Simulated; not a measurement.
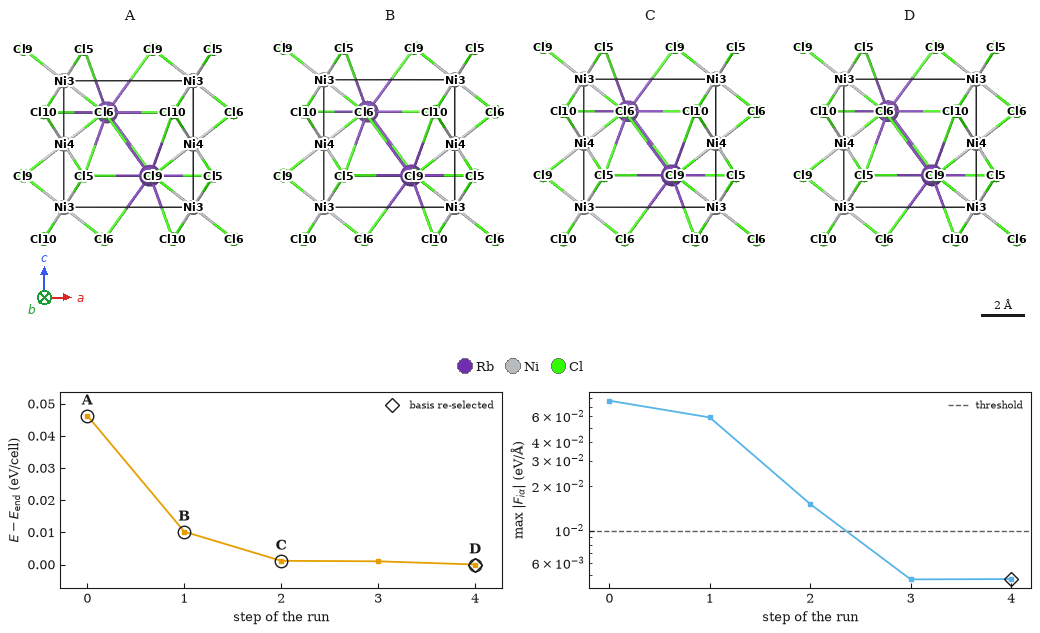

Frames of a relaxation of solid RbNiCl₃ (built on the database type), marked on the history of the run. A ball-and-stick model of the cell of the calculation, seen along the b axis.

Case: structure reported for this formula (P6_3/mmc, No. 194).

Theory: DFT PBE, scalar-relativistic, plane waves, PAW.

Input
```yaml
crystal:
  lattice:
    - [6.9550014362, 0.0, 0.0]
    - [-3.4775007181, 6.0232079271, 0.0]
    - [0.0, 0.0, 5.906]
  atoms:
    - { symbol: Rb, position: [0.3333333333, 0.6666666667, 0.75] }
    - { symbol: Rb, position: [0.6666666667, 0.3333333333, 0.25] }
    - { symbol: Ni, position: [0.0, 0.0, 0.0], spin: 1.62 }
    - { symbol: Ni, position: [0.0, 0.0, 0.5], spin: 1.62 }
    - { symbol: Cl, position: [0.1566, 0.8434, 0.25], spin: 0.15 }
    - { symbol: Cl, position: [0.3132, 0.1566, 0.75], spin: 0.15 }
    - { symbol: Cl, position: [0.1566, 0.3132, 0.25], spin: 0.15 }
    - { symbol: Cl, position: [0.8434, 0.1566, 0.75], spin: 0.15 }
    - { symbol: Cl, position: [0.6868, 0.8434, 0.25], spin: 0.15 }
    - { symbol: Cl, position: [0.8434, 0.6868, 0.75], spin: 0.15 }
basis:
  ecutwfc: 420
kpoints:
  mp_grid: { grid: [6, 6, 6] }
hamiltonian:
  xc: pbe
scf:
  occupations: { method: gaussian, width: 0.02 }
output:
  forces: true
  stress: true
  eigenvalues: true
  populations: true
magnetization:
  spin_polarized: true
relax:
  adjacent_minimum: "off"
  f_tol: 0.01
  max_steps: 80
  cell: { stress_tol: 0.05 }
```

Launched with:
```bash
dft run input.yaml --threads 1 --pin off --max-ram 2560MiB --backend cpu --events-out ev --progress --plain --runs-dir out
```

Question: What happens along the run?

Answer: The largest moves relative to the cell, 0.034 Å, are those of Cl5, Cl6, Cl7, Cl8, Cl9 and Cl10. Cl10 goes along [1 2 0]. Ni and Rb stay in place. Cell: a = b 6.955 → 7.112 Å (+2.3 %), c 5.906 → 5.978 Å (+1.2 %). Volume +5.8 %. Some distances before and after: Rb1–Cl10 3.480 → 3.559 Å, Rb1–Cl5 3.640 → 3.718 Å, Ni3–Cl10 2.396 → 2.413 Å. The space group stays P6_3/mmc (No. 194). The energy falls by 46.3 meV per cell of the calculation in 3 accepted moves (4 points after the start). The largest force component goes from 0.077 to 0.0047 eV/Å. Pressure: 1.26 GPa at the start and 0.01 GPa at the end. The SCF was repeated once at an unchanged geometry on a basis and grid sized afresh for the cell, which shifted the energy by 1.0 meV per cell of the calculation at most. From step 0 to 1: Cl atoms move most (0.02 Å), volume +3.2 %, energy −36.1 meV per cell of the calculation. From step 1 to 2: volume +2.2 %, energy −9.1 meV per cell of the calculation. From step 2 to 4: volume +0.4 %, energy −1.1 meV per cell of the calculation.

The PBE cell relaxation behind this (10 atoms in its input) needed 5.7 min on one thread of Arm Neoverse V2, with a peak memory of 0.95 GiB. The host was shared with other jobs. The program was a development build.
